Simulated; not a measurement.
The structure in question:

```cif
data_structure
_symmetry_space_group_name_H-M 'P 1'
_symmetry_Int_Tables_number 1
_cell_length_a 5.1004
_cell_length_b 5.6488
_cell_length_c 6.5160
_cell_angle_alpha 88.506
_cell_angle_beta 73.207
_cell_angle_gamma 82.184
_cell_volume 178.04
loop_
_atom_site_label
_atom_site_type_symbol
_atom_site_fract_x
_atom_site_fract_y
_atom_site_fract_z
_atom_site_occupancy
Na1 Na 0.00000 0.00000 0.00000 1
Na2 Na 0.94324 0.50118 0.30626 1
H1 H 0.42937 0.21583 0.63609 1
H2 H 0.91741 0.75928 0.68119 1
Se1 Se 0.34047 0.95385 0.40478 1
Se2 Se 0.60118 0.52988 0.88216 1
O1 O 0.67045 0.87684 0.30923 1
O2 O 0.28050 0.62968 0.99766 1
O3 O 0.20670 0.12800 0.24934 1
O4 O 0.75366 0.37936 0.04027 1
O5 O 0.17595 0.72459 0.48859 1
O6 O 0.75190 0.78961 0.81401 1
O7 O 0.28190 0.11092 0.64376 1
O8 O 0.65381 0.38923 0.65389 1
```

Question: Summarise the structure in words.

Answer: Formula: NaHSeO4. Its symmetry is the lowest possible, P1. One cell contains 2 Na, 2 H, 2 Se, 8 O, 14 atoms in all. The polyhedra are SeO4 tetrahedra; they share no atoms with one another. About every Na there are six O in a distorted octahedral arrangement at 2.31 to 2.47 Å. H bonds to one O at 1.01 to 1.02 Å. Se is linked to four O in a distorted tetrahedral arrangement at 1.62 to 1.74 Å. With all bonds counted the structure is a three-dimensional framework. Leaving out the bonds to Na, what remains is separate HSeO4 groups.

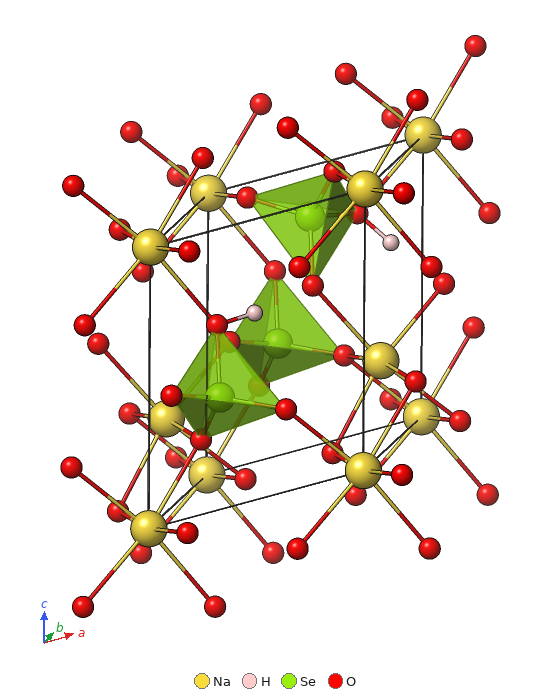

Drawn in the polyhedral manner and seen slightly off an axis. The box is the unit cell; atoms on or close to its faces, edges and corners are drawn wherever they repeat. Some atoms of the next cells are drawn as well.

Source of the structure: a structure listed in the Materials Project. Earlier steps of the study may have refined or changed the cell and positions. A calculation with the program used it as input.

Time and hardware: the run behind this (14 atoms in its input) took 2.4 min of wall time on one NVIDIA H100 GPU, with 2 threads of AMD EPYC 7R13 (Zen 3). The host was shared, so the time is rough. The program was a development build.
